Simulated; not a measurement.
System: ScAl$_{2}$.

Input

```
crystal:
  lattice:
    - [0.0, 3.7776526849, 3.7776526849]
    - [3.7776526849, 0.0, 3.7776526849]
    - [3.7776526849, 3.7776526849, 0.0]
  atoms:
    - { symbol: Sc, position: [0.5, 0.5, 0.5] }
    - { symbol: Sc, position: [0.75, 0.75, 0.75] }
    - { symbol: Al, position: [0.125, 0.125, 0.125] }
    - { symbol: Al, position: [0.625, 0.125, 0.125] }
    - { symbol: Al, position: [0.125, 0.625, 0.125] }
    - { symbol: Al, position: [0.125, 0.125, 0.625] }
basis:
  ecutwfc: 500
kpoints:
  mp_grid: { grid: [8, 8, 8] }
hamiltonian:
  xc: r2scan
scf:
  occupations: { method: gaussian, width: 0.1 }
output:
  forces: true
  stress: true
  eigenvalues: true
  write_density: true
  write_potential: true
  elf: true
  volumetric_format: npy
relax:
  adjacent_minimum: "off"
  f_tol: 0.01
  max_steps: 60
  cell: { stress_tol: 0.05 }
```

Launched as:

```sh
dft run input.yaml --threads 1 --pin off --max-ram 2560MiB --backend cpu --events-out ev --progress --plain --runs-dir out
```

Below, planes, directions and counts refer to the conventional cell (a = 7.56 Å, b = 7.56 Å, c = 7.56 Å, α = 90.00°, β = 90.00°, γ = 90.00°).

Space group Fd-3m; a cell that goes back to a database of computed crystals (as listed there, or changed since), not necessarily the ambient phase.

Computed with DFT r2SCAN, scalar-relativistic, plane waves, PAW.

Q: What will maps of the valence pseudo-density and electron localisation function show?

A: Al–Al (2.67 Å): ρ at the midpoint is about 0.25 e/Å³; the ELF peaks at about 0.70 between the atoms.
Sc–Al (3.13 Å): ρ is about 0.15 e/Å³ halfway; the ELF peaks at about 0.60 in the valence shell of Al, 1.1 Å from its nucleus, and is about 0.35 at the midpoint.
Sc–Sc (3.27 Å): ρ at the midpoint is about 0.11 e/Å³; the ELF is about 0.25 at the midpoint: no localised pair shows between them.

Q: Does the calculation make it a metal, or give it a gap?

A: It is gapless in this calculation (a metal or semimetal).

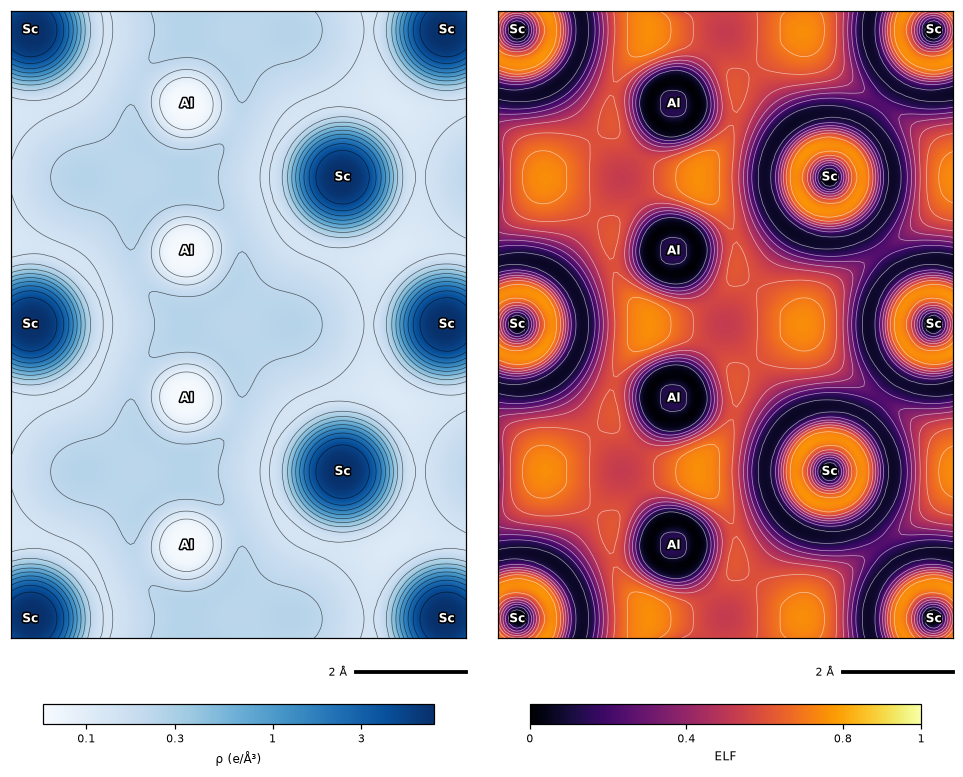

Computed valence pseudo-density and electron localisation function on the (011) plane of the conventional cell, in this order. 

Core electrons are frozen (PAW), and the valence fields are smoothed inside the atomic spheres.

Run time: the r2SCAN cell relaxation behind this (6 atoms in its input) took 50 s of wall time on one thread of AMD EPYC (Zen 3), with a peak memory of 0.71 GiB. The host was shared, and the program was a development build.
